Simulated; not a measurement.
# Run report: Al₃Cu₂, single-point calculation (part 2 of 2)

Continued. System: Al₃Cu₂ (slab, 10 atoms in the cell). Method: DFT r2SCAN, scalar-relativistic, plane waves, PAW, no spin polarisation; cutoff 500 eV, 9×9×1 k-mesh, Gaussian smearing of 0.1 eV. The structure derives from a Materials Project entry. It belongs to a series of runs on one base structure; here: (0 0 1) slab cut from the bulk.

Geometry of the input (Å; fractional positions):
```
4.0547  0.0000  0.0000
0.0000  4.0547  0.0000
0.0000  0.0000  23.6010
Cu 0.0000  0.0000  0.3178
Al 0.0000  0.5000  0.3785
Al 0.5000  0.0000  0.3785
Cu 0.5000  0.5000  0.4393
Al 0.5000  0.0000  0.5000
Al 0.0000  0.5000  0.5000
Cu 0.0000  0.0000  0.5607
Al 0.0000  0.5000  0.6215
Al 0.5000  0.0000  0.6215
Cu 0.5000  0.5000  0.6822
```

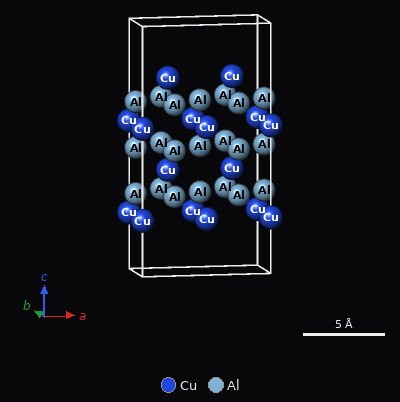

The structure as given in the input (spheres-only view of the 2 × 1 repeat of the cell, with the vacuum cut short, seen slightly off an axis). An atom can appear more than once, as a periodic image.

**Output, continued**
```
--- Per-component energies (eV) ---
  E_band       = -2783.432579
  E_kinetic    = 1334.570768
  E_local      = -81277.772082  (includes V_loc(G=0)·N_el)
  E_nonlocal   = 1626.706260
  E_hartree    = 39069.734129
  E_xc         = -552.215925
  E_vxc        = -683.613643  (∫ρ·V_xc dr)
  E_paw        = -9541.822077  (= ΣΔE_a)
  E_vpaw       = -1967.993055  (= ΣTr[D̂ρ^β])
  E_aug_tail   = 0.000587  (compensation charges beyond the density's cutoff)
  E_vtau       = 45.215950  (kinetic-family band-sum trace: ∫τ·v_τ [+ j·A + Jᵃ·Aᵃ] dr)
  E_efield     = 0.000000  (sawtooth field / dipole correction)
  E_vefield    = 0.000000  (∫n·V_field dr)
  E_ewald      = 19576.805460
  E_core_change = -1.565080  (= ΣΔE_core)
  E_smearing   = -0.035863  (= −TS)
  E_closure    = -0.000000  (closes the sum)
  Σ components = -29765.593823   (vs F -29765.593823, Δ=0.00e0)
--- Forces (eV/Å), atoms counted from 1 ---
  atom   1  Cu     0.00000000     0.00000000     0.62349419
  atom   2  Al    -0.00000000     0.00000000    -0.31950048
  atom   3  Al     0.00000000     0.00000000    -0.31950048
  atom   4  Cu     0.00000000     0.00000000     0.06024336
  atom   5  Al     0.00000000     0.00000000     0.00000420
  atom   6  Al     0.00000000     0.00000000     0.00000420
  atom   7  Cu    -0.00000000     0.00000000    -0.06024411
  atom   8  Al     0.00000000     0.00000000     0.31948778
  atom   9  Al     0.00000000     0.00000000     0.31948778
  atom  10  Cu     0.00000000     0.00000000    -0.62348175
  max |Σ_I F_I| component: 5.30e-6 eV/Å
--- Stress (GPa, compression-positive) ---
       -0.438740       0.000000      -0.000000
        0.000000      -0.438740       0.000000
       -0.000000       0.000000      -0.772863
  P = ⅓ Tr σ = -0.5501 GPa (-5.501 kbar)
--- Band table (eV; the first three rows and the last of 15) ---
  k-point 0: bands = ["-116.1742", "-116.1742", "-115.0625", "-115.0625", "-71.9706", "-71.9706", "-71.9706", "-71.9706", "-71.9514", "-71.9513", "-70.9212", "-70.9212", "-70.8802", "-70.8802", "-70.8802", "-70.8802", "-8.8845", "-7.7603", "-6.0623", "-3.8259", "-3.6004", "-3.3102", "-3.0552", "-3.0552", "-2.8063", "-2.8063", "-2.7201", "-2.5297", "-2.4416", "-2.2665", "-1.9277", "-1.9258", "-1.8491", "-1.8491", "-1.7810", "-1.7738", "-1.7738", "-1.5617", "-1.3932", "-1.3930", "-0.5844", "0.0300", "0.0300", "1.3990", "1.3990", "1.6414", "2.4394", "3.2886", "3.2886", "3.2903", "3.2911", "3.6853", "4.1878", "4.7800", "5.2363", "5.5160", "5.5160"]
  k-point 1: bands = ["-116.1742", "-116.1742", "-115.0625", "-115.0625", "-71.9706", "-71.9706", "-71.9706", "-71.9706", "-71.9514", "-71.9513", "-70.9212", "-70.9212", "-70.8802", "-70.8802", "-70.8802", "-70.8802", "-8.7681", "-7.6479", "-5.9619", "-3.7548", "-3.6444", "-3.3321", "-3.0895", "-3.0416", "-2.8560", "-2.8125", "-2.6653", "-2.5378", "-2.4763", "-2.3610", "-1.9913", "-1.9748", "-1.8232", "-1.8229", "-1.7747", "-1.7681", "-1.7464", "-1.5706", "-1.4068", "-1.4053", "-0.6084", "-0.5796", "0.1484", "0.6294", "1.4932", "1.5956", "2.3086", "2.9086", "3.3087", "3.3709", "3.9067", "4.3203", "4.4634", "4.5655", "5.2763", "5.4868", "5.7472"]
  k-point 2: bands = ["-116.1742", "-116.1742", "-115.0625", "-115.0625", "-71.9706", "-71.9706", "-71.9706", "-71.9706", "-71.9514", "-71.9513", "-70.9212", "-70.9212", "-70.8803", "-70.8802", "-70.8802", "-70.8802", "-8.4214", "-7.3155", "-5.6702", "-4.0667", "-3.4859", "-3.4782", "-3.1815", "-3.0057", "-2.9217", "-2.8306", "-2.7011", "-2.5828", "-2.5582", "-2.5466", "-2.1953", "-1.9943", "-1.8157", "-1.7717", "-1.7562", "-1.7527", "-1.6475", "-1.5895", "-1.4409", "-1.4362", "-1.1671", "-0.9380", "0.1504", "0.4936", "0.5737", "1.7621", "2.2465", "2.5612", "3.3100", "3.6056", "3.7061", "4.4190", "4.6386", "5.1036", "5.9497", "6.0037", "6.1252"]
  k-point 14: bands = ["-116.1742", "-116.1742", "-115.0625", "-115.0625", "-71.9707", "-71.9707", "-71.9706", "-71.9706", "-71.9513", "-71.9513", "-70.9212", "-70.9212", "-70.8803", "-70.8803", "-70.8803", "-70.8803", "-5.3252", "-4.5764", "-4.5227", "-4.1717", "-3.9321", "-3.8340", "-3.6640", "-3.6237", "-3.3368", "-3.1095", "-2.6234", "-2.5826", "-2.4644", "-2.3547", "-2.2970", "-2.2539", "-2.1713", "-2.1300", "-1.8870", "-1.7482", "-1.7019", "-1.5597", "-1.4407", "-1.4406", "-1.3523", "-1.3001", "-1.2766", "-1.1901", "-0.7183", "-0.4407", "0.2058", "0.5597", "0.7398", "0.9413", "3.1217", "3.4915", "4.2095", "4.4542", "5.1581", "5.4760", "6.3789"]
```

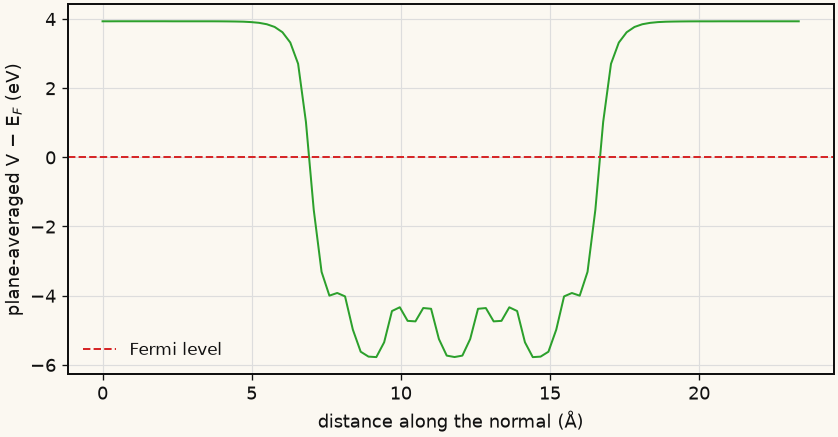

Plane average of the electrostatic potential energy of an electron across the cell, from the Fermi level. The vacuum level lies 3.93 eV above the Fermi level.

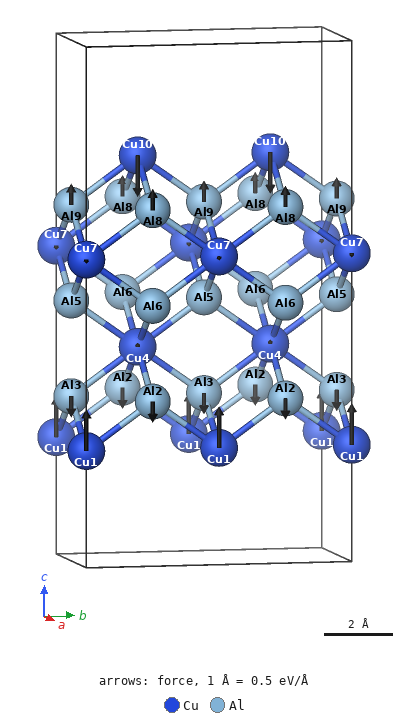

Forces on the atoms as black arrows (ball-and-stick view of the 1 × 2 repeat of the cell, with the vacuum cut short, seen slightly off an axis; atoms are numbered from 1 in the order of the input). The largest act on Cu1, Cu10 (0.62 eV/Å); Al2, Al3, Al8, Al9 (0.32 eV/Å). The geometry is not a stationary point of this energy.

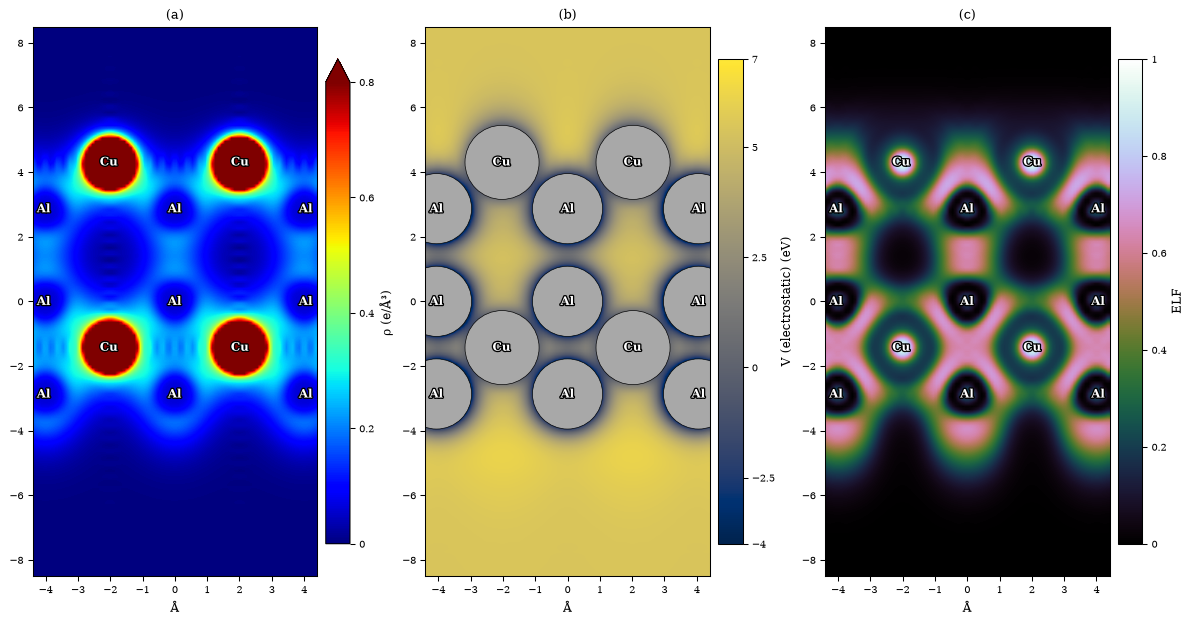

(a) valence charge density (pseudo); (b) electrostatic potential energy of an electron; (c) ELF on the (010) plane of the calculation cell, a cut from vacuum to vacuum. Grey discs, where drawn, cover atomic cores. Al–Cu (2.48 Å): the density is about 0.32 e/Å³ at the midpoint; the ELF peaks at about 0.70 between the atoms. The density dies away to nearly zero in the vacuum. The strong features right at Cu lie inside the PAW spheres (semicore, d or f shells) and say nothing about bonding. The plotted fields are those of the smooth pseudo-waves, so they aren't physical inside the PAW spheres.

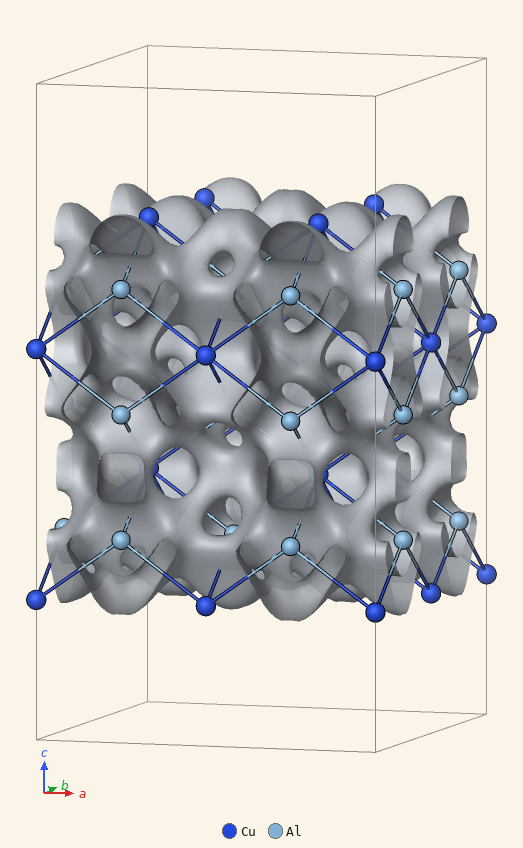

Isosurface of the electron localisation function at 0.5 (grey), seen slightly off an axis. Only the valence region is drawn (cores and ρ < 0.01 e/Å³ removed). Sticks mark near contacts. Values along some short contacts: Al–Cu (2.48 Å): the ELF peaks at about 0.70 between the atoms.

The r2SCAN single point behind this (10 atoms in its input) needed 33 s of wall time on 2 threads of Intel Xeon Platinum 8488C (Sapphire Rapids), with a peak memory of 1.3 GiB. The command was `dft run input.yaml --threads 2 --pin off --max-ram 5120MiB --backend cpu --events-out ev --progress --plain --runs-dir out`. The host was shared with other jobs. The program was a development build.
